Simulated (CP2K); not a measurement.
# A series of single points on GaSe

System: GaSe (4 atoms in the cell).
Method: Kohn-Sham DFT of a periodic cell, PBEsol, GTH-PBE with UZH-TZVP basis, no spin polarisation (CP2K 2026.2).

The 6 runs differ only in the geometry, by an even scaling of the cell at fixed fractional positions. The structure derives from a Materials Project entry.

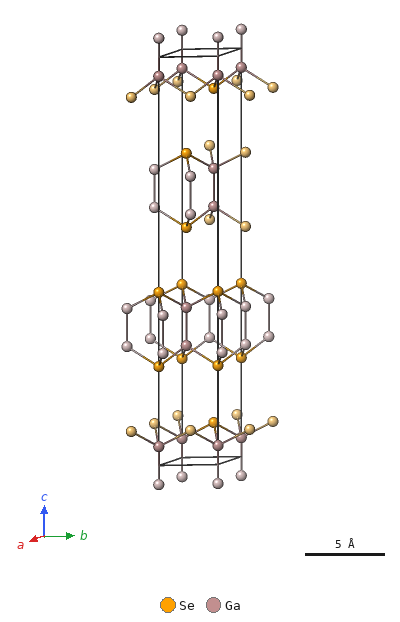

Figure 1. The structure of run 4 (ball-and-stick view of the cell 3 times as large as that of the calculation, set on its symmetry axes, seen slightly off an axis; neighbours outside the cell are drawn fainter).

## Input of run 4
```
&GLOBAL
  PROJECT gase_eos
  RUN_TYPE ENERGY_FORCE
  PRINT_LEVEL LOW
&END GLOBAL
&FORCE_EVAL
  METHOD QS
  STRESS_TENSOR ANALYTICAL
  &DFT
    BASIS_SET_FILE_NAME BASIS_MOLOPT_UZH
    POTENTIAL_FILE_NAME POTENTIAL_UZH
    WFN_RESTART_FILE_NAME previous-RESTART.kp
    &MGRID
      CUTOFF 450
      REL_CUTOFF 60
      NGRIDS 4
    &END MGRID
    &QS
      METHOD GPW
      EPS_DEFAULT 1.0E-10
    &END QS
    &KPOINTS
      SCHEME MONKHORST-PACK 8 8 8
      GAMMA_CENTERED T
      SYMMETRY T
      SYMMETRY_BACKEND SPGLIB
    &END KPOINTS
    &SCF
      SCF_GUESS RESTART
      EPS_SCF 1.0E-6
      MAX_SCF 100
      ADDED_MOS 14
      CHOLESKY OFF
      EPS_EIGVAL 1.0E-7
      &DIAGONALIZATION ON
        ALGORITHM STANDARD
      &END DIAGONALIZATION
      &MIXING ON
        METHOD BROYDEN_MIXING
        ALPHA 0.4
        BETA 1.5
        NBUFFER 8
      &END MIXING
      &SMEAR ON
        METHOD FERMI_DIRAC
        ELECTRONIC_TEMPERATURE 580.23
      &END SMEAR
    &END SCF
    &XC
      &XC_FUNCTIONAL
        &GGA_X_PBE_SOL
        &END GGA_X_PBE_SOL
        &GGA_C_PBE_SOL
        &END GGA_C_PBE_SOL
      &END XC_FUNCTIONAL
    &END XC
    &PRINT
      &KPOINTS ON
      &END KPOINTS
      &MULLIKEN ON
      &END MULLIKEN
      &MO ON
        ENERGIES T
        OCCUPATION_NUMBERS T
        &EACH
          QS_SCF 0
        &END EACH
        ADD_LAST NUMERIC
      &END MO
    &END PRINT
  &END DFT
  &SUBSYS
    &CELL
      A 9.0327169902 0.0000000000 0.0000000000
      B 8.2337471443 3.7142138047 0.0000000000
      C 8.2337471443 1.7711731290 3.2647097779
      PERIODIC XYZ
    &END CELL
    &COORD
      SCALED
      Se  0.5759746700 0.5759746700 0.5759746700
      Se  0.7576723700 0.7576723700 0.7576723700
      Ga  0.9535395200 0.9535395200 0.9535395200
      Ga  0.0468134400 0.0468134400 0.0468134400
    &END COORD
    &KIND Se
      BASIS_SET TZVP-MOLOPT-PBE-GTH-q6
      POTENTIAL GTH-PBE-q6
    &END KIND
    &KIND Ga
      BASIS_SET TZVP-MOLOPT-PBE-GTH-q13
      POTENTIAL GTH-PBE-q13
    &END KIND
    &PRINT
      &ATOMIC_COORDINATES ON
      &END ATOMIC_COORDINATES
      &CELL ON
      &END CELL
    &END PRINT
  &END SUBSYS
  &PRINT
    &FORCES ON
    &END FORCES
    &STRESS_TENSOR ON
    &END STRESS_TENSOR
  &END PRINT
&END FORCE_EVAL
```

Command:
```bash
OMP_NUM_THREADS=1 mpirun -n 4 cp2k.psmp -i gase_eos.inp -o gase_eos.out
```

Lattice vectors (Å) and fractional positions of run 4:
```
   9.032717    0.000000    0.000000
   8.233747    3.714214    0.000000
   8.233747    1.771173    3.264710
Se  0.575975  0.575975  0.575975
Se  0.757672  0.757672  0.757672
Ga  0.953540  0.953540  0.953540
Ga  0.046813  0.046813  0.046813
```

Run 2 differs from it as follows:
```diff
-      A 9.0327169902 0.0000000000 0.0000000000
-      B 8.2337471443 3.7142138047 0.0000000000
-      C 8.2337471443 1.7711731290 3.2647097779
+      A 8.8520139645 0.0000000000 0.0000000000
+      B 8.0690278220 3.6399095092 0.0000000000
+      C 8.0690278220 1.7357401199 3.1993979858
```

## Results, with one run withheld

```csv
run,volume per atom (Å³),"free energy per atom, from the lowest run given (meV)",pressure (GPa),gap on the mesh (eV)
1,25.235,28.52,4.69,1.43
2,25.772,?,?,?
3,26.308,6.33,2.04,1.24
4,27.382,0.00,−0.07,1.08
5,27.919,1.72,−0.94,1.01
6,28.456,6.20,−1.72,0.94
```

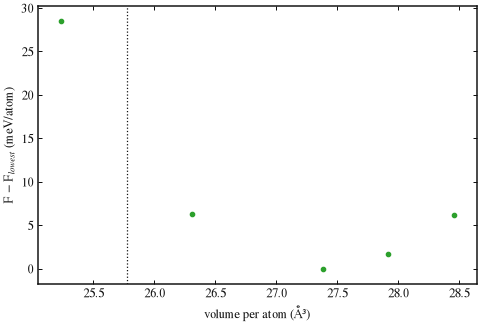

Figure 2. Free energy per atom of the runs given; the dotted line marks run 2.

What should run 2 give?

A cubic polynomial in V^(−2/3) (the Birch–Murnaghan form), fitted to the 5 runs given, misses them by under 0.01 meV per atom. With x = V^(−2/3) − 0.11106 Å⁻², it reads F = 0.58969 + 1345.5 x + 7.6474e+05 x² + 3.6216e+06 x³ (meV per atom). At run 2 it gives 15.19 meV per atom, and the run itself gives 15.20. The slope of the fit gives a pressure −dF/dV of 3.29 GPa there, and the run prints 3.29 GPa. The fit has its minimum at 27.345 Å³ per atom, where V d²F/dV² gives 47.7 GPa. Cell shape and fractional positions are held, so this is the stiffness under even scaling; the relaxed bulk modulus wasn't computed and can be far lower in a crystal of layers, chains or molecules like this one. The gap on the mesh goes, without turning, from 1.43 eV in run 1 to 0.94 eV in run 6; run 2 has 1.33 eV. These are gaps of this functional on this mesh, which can miss the band edges; they aren't the measured gap.

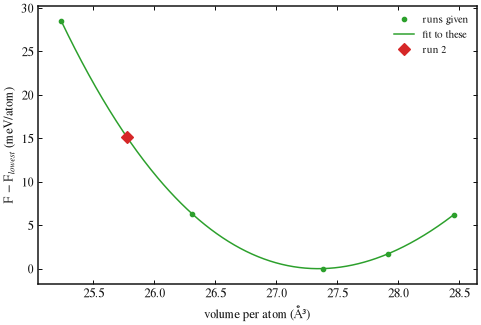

Figure 3. The fit and the withheld run.

## Some lines of the output (run 2)
```
[...]
 CELL| Volume [angstrom^3]:                                           103.086298
 CELL_REF| Volume [angstrom^3]:                                       103.086298
                        Smear method:                                FERMI_DIRAC
  Step     Update method      Time    Convergence         Total energy    Change
  Fermi energy:                                                 0.13826441233109
  Total energy:                                              -167.76146750236757
  Total energy (extrapolated to T->0):                       -167.76146750194908
 MO| E(Fermi):            0.138264 a.u.          3.762366 eV
 MO| Band gap:            0.111358 a.u.          3.030218 eV
 MO| Band gap:            0.127766 a.u.          3.476677 eV
 MO| Band gap:            0.120516 a.u.          3.279398 eV
 MO| Band gap:            0.142310 a.u.          3.872449 eV
 MO| Band gap:            0.150616 a.u.          4.098483 eV
```

Run times: 6 timed runs behind this (PBEsol single point; inputs of 4 atoms) took 78 s to 2.2 min of wall time each (median 93 s), on 4 MPI ranks of Intel Xeon Platinum 8375C (Ice Lake). The hosts were shared, so the times are rough.
